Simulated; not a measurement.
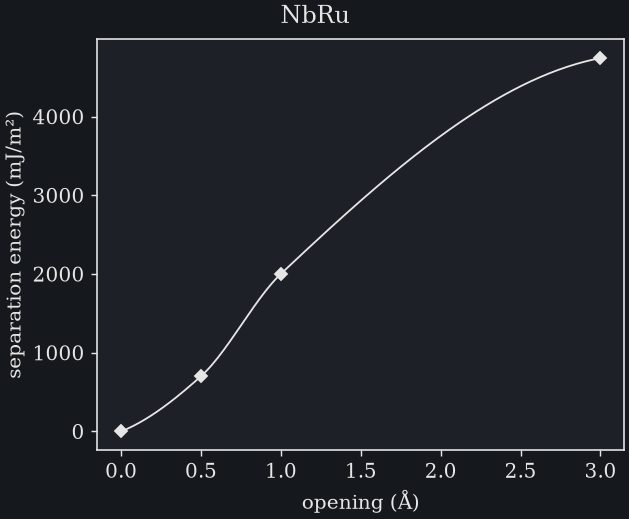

Plotted: separation energy against opening for NbRu, space group Pm-3m (No. 221).

Starting cell:
```xyz
12
Lattice="-3.1733 3.1733 0.0000 -3.1733 0.0000 3.1733 6.3466 6.3466 6.3466" Properties=species:S:1:pos:R:3 pbc="T T T"
Nb   -0.7933    5.5533    5.5533
Nb    2.3800    2.3800    2.3800
Nb    2.3800    5.5533    5.5533
Nb   -3.9666    2.3800    2.3800
Nb    5.5533    5.5533    5.5533
Nb   -0.7933    2.3800    2.3800
Ru   -2.3800    3.9666    3.9666
Ru    0.7933    0.7933    0.7933
Ru    0.7933    3.9666    3.9666
Ru    0.7933    7.1400    7.1400
Ru   -2.3800    7.1400    7.1400
Ru    3.9666    7.1400    7.1400
```

Calculation: rigid opening of a crystal across a plane by lengthening cell vector c along the normal, one cut a cell, unrelaxed, by plane-wave density functional theory with PAW datasets, free energies less that of the undisturbed cell; scalar-relativistic. Level: PBE, no spin polarisation.

```tsv
setting	value
wave cutoff	420 eV
k mesh	15×15×6
occupations	Gaussian
smearing width	0.15 eV
k shift	(0, 0, 0) (mesh steps)
start	relaxed
height of the cut	0 (fraction of cell vector c)
```

From this curve and the settings, what does the calculation give for the traction at the same points?

The traction goes from −0.05 GPa at opening 0.0 Å to 5.06 GPa at 3.0 Å, not monotonically, with a high of 26.10 GPa at 1.0 Å.

```
opening (Å)  traction (GPa)
        0.0           -0.05
        0.5           23.42
        1.0           26.10
        3.0            5.06
```

Cost: 4 of the runs behind this (PBE single point; inputs of 12 atoms) needed 1.7 to 4 min of wall time each, on 2 threads of Arm Neoverse V1. Launch command: `dft run input.yaml --threads 2 --pin off --max-ram 5120MiB --backend cpu --events-out ev --progress --plain --runs-dir out`. The hosts were shared, so the times are rough. The program was a development build.
